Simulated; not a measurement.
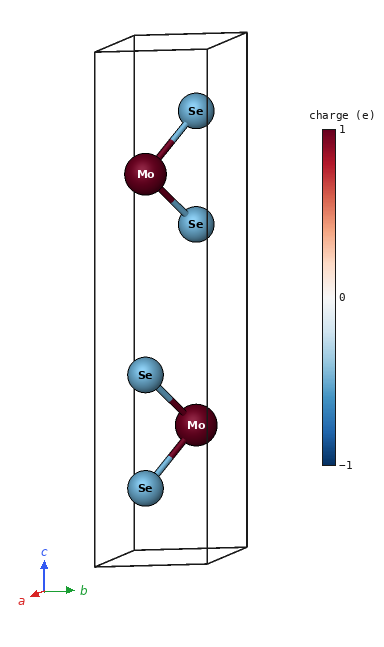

We look at a ball-and-stick model of the crystal slightly off an axis. The parallelepiped is the simulation cell. The atoms of this MoSe$_{2}$ cell are coloured by their Bader charge.

Results below were computed with an electronic-structure code, DFT PBE, scalar-relativistic, plane waves, PAW; the settings were E_cut = 420 eV, 12×12×2 k-mesh, Gaussian smearing of 0.02 eV, no spin polarisation.

Summarise the charge transfer.

Most positive: Mo; most negative: Se. Charges: about Mo +1.0 e; Se -0.5 e.

It goes back to a structure as deposited in the Crystallography Open Database. Earlier steps of the study may have refined or changed the cell and positions. It was run through an electronic-structure code as a DFT input.

Timing: the PBE single point behind this (6 atoms in its input) took 59 s on one thread of Intel Xeon 6975P-C (Granite Rapids), with a peak memory of 0.88 GiB. The host was shared, and the program was a development build.
